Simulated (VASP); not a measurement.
**Si: 7 runs along one coordinate**

System: Si (Fd-3m, 2 atoms in the cell).
Method: Kohn-Sham DFT of a periodic cell, PBEsol, VASP PAW PBE potentials, recommended, no spin polarisation (VASP 6.6.1).

The 7 runs differ only in the geometry, by an even scaling of the cell at fixed fractional positions. The structure derives from a Materials Project entry.

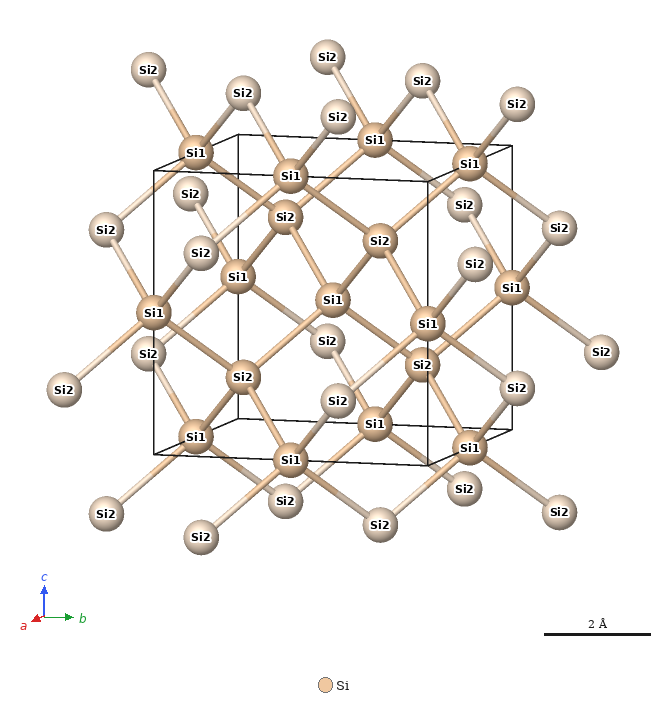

Figure 1. The structure of run 4 (ball-and-stick view of the cell 4 times as large as that of the calculation, set on its symmetry axes, seen slightly off an axis; neighbours outside the cell are drawn fainter; atoms are numbered from 1 in the order of the input).

### INCAR of run 4
```
PREC = Accurate
ENCUT = 520
EDIFF = 1E-7
ISMEAR = -1
SIGMA = 0.05
LREAL = F
LASPH = T
NELM = 60
ALGO = Normal
ISIF = 2
LWAVE = F
LCHARG = T
GGA = PS
LELF = T
LVHAR = T
NBANDS = 11
```

### KPOINTS of run 4
```
Automatic mesh
0
Gamma
  8 8 8
```

### POSCAR of run 4
```
Si
1.0
    0.0000000000      2.7218511865      2.7218511865
    2.7218511865      0.0000000000      2.7218511865
    2.7218511865      2.7218511865      0.0000000000
Si
2
Direct
    0.5000000000      0.5000000000      0.5000000000
    0.7500000000      0.7500000000      0.7500000000
```

Command:
```bash
cat potpaw_PBE.64/Si/POTCAR > POTCAR
mpirun -np 1 vasp_std > vasp.out
```

Lattice vectors (Å) and fractional positions of run 4:
```
   0.000000    2.721851    2.721851
   2.721851    0.000000    2.721851
   2.721851    2.721851    0.000000
Si  0.500000  0.500000  0.500000
Si  0.750000  0.750000  0.750000
```

Run 3 has the same physical settings and fractional positions; its lattice vectors (Å) are:
```
   0.000000    2.703583    2.703583
   2.703583    0.000000    2.703583
   2.703583    2.703583    0.000000
```

### Results, with one run withheld

| run | volume per atom (Å³) | free energy per atom, from the lowest run given (meV) | pressure (GPa) | gap on the mesh (eV) |
| --- | --- | --- | --- | --- |
| 1 | 18.955 | 20.25 | 6.10 | 0.41 |
| 2 | 19.358 | 7.96 | 3.70 | 0.45 |
| 3 | 19.761 | ? | ? | ? |
| 4 | 20.165 | 0.00 | −0.40 | 0.51 |
| 5 | 20.568 | 3.24 | −2.15 | 0.55 |
| 6 | 20.971 | 10.66 | −3.72 | 0.58 |
| 7 | 21.375 | 21.83 | −5.13 | 0.60 |

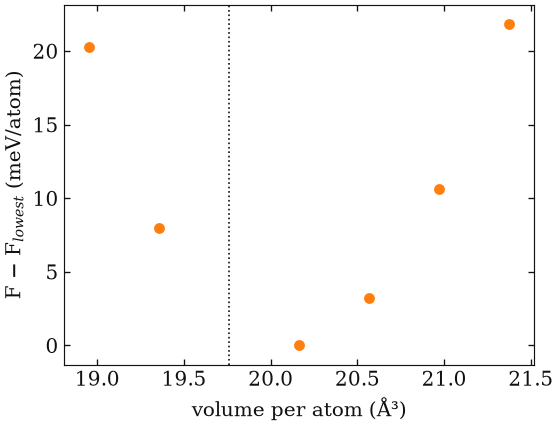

Figure 2. Free energy per atom of the runs given; the dotted line marks run 3.

What should run 3 give?

A cubic polynomial in V^(−2/3) (the Birch–Murnaghan form), fitted to the 6 runs given, misses them by at most 0.01 meV per atom. With x = V^(−2/3) − 0.13482 Å⁻², it reads F = 0.1102 − 791.05 x + 7.2009e+05 x² + 8.4567e+05 x³ (meV per atom). At run 3 it gives 1.40 meV per atom, and the run itself gives 1.40. The slope of the fit gives a pressure −dF/dV of 1.55 GPa there, and the run prints 1.54 GPa. The fit has its minimum at 20.078 Å³ per atom, where V d²F/dV² gives 93.8 GPa: the bulk modulus at this level, since symmetry fixes the shape and the positions. The gap on the mesh goes, without turning, from 0.41 eV in run 1 to 0.60 eV in run 7; run 3 has 0.48 eV. These are gaps of this functional on this mesh, which can miss the band edges; they aren't the measured gap.

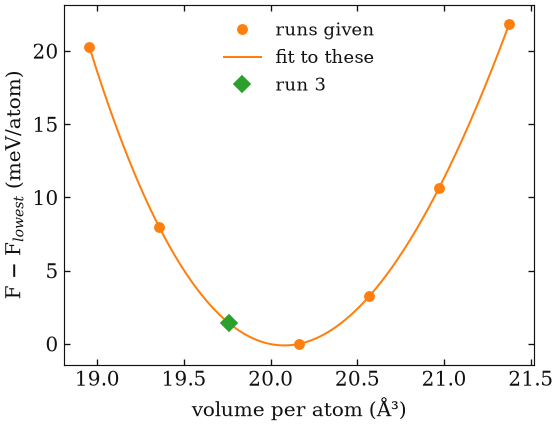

Figure 3. The fit and the withheld run.

### OSZICAR and lines of OUTCAR (run 3)
```
N       E                     dE             d eps       ncg     rms          rms(c)
DAV:   1     0.661985662593E+01    0.66199E+01   -0.33356E+03   638   0.597E+02
DAV:   2    -0.112307038032E+02   -0.17851E+02   -0.17337E+02   826   0.836E+01
DAV:   3    -0.117149541054E+02   -0.48425E+00   -0.48330E+00   819   0.125E+01
DAV:   4    -0.117184496116E+02   -0.34955E-02   -0.34951E-02   781   0.132E+00
DAV:   5    -0.117184770266E+02   -0.27415E-04   -0.27414E-04   796   0.106E-01    0.506E+00
DAV:   6    -0.115579058930E+02    0.16057E+00   -0.88278E-02   713   0.119E+00    0.303E+00
DAV:   7    -0.114854784161E+02    0.72427E-01   -0.15548E-01   710   0.166E+00    0.194E-01
DAV:   8    -0.114860581187E+02   -0.57970E-03   -0.61251E-03   716   0.436E-01    0.827E-02
DAV:   9    -0.114861202107E+02   -0.62092E-04   -0.95426E-05   806   0.646E-02    0.575E-02
DAV:  10    -0.114861311759E+02   -0.10965E-04   -0.11263E-05   718   0.182E-02    0.716E-03
DAV:  11    -0.114861309239E+02    0.25197E-06   -0.71461E-07   796   0.417E-03    0.257E-03
DAV:  12    -0.114861308651E+02    0.58881E-07   -0.13573E-07   699   0.221E-03
   1 F= -.11486131E+02 E0= -.11486086E+02  d E =-.904084E-04
[... from OUTCAR:]
  free energy    TOTEN  =       -11.48613087 eV
  energy without entropy =      -11.48604046  energy(sigma->0) =      -11.48608566
 E-fermi :   6.1433     XC(G=0):  -9.6029     alpha+bet :-12.1370
  free  energy   TOTEN  =       -11.4861308651 eV
  energy  without entropy=      -11.4860404567  energy(sigma->0) =      -11.48608566
```

Wall-clock times with 2 atoms in the input: PBEsol equation of state (6 runs), 16 to 22 s each; PBEsol single point, 23 s. They ran on one MPI rank of Intel Xeon Platinum 8375C (Ice Lake). The times give a sense of scale, and aren't a controlled comparison. The hosts were shared with other jobs.
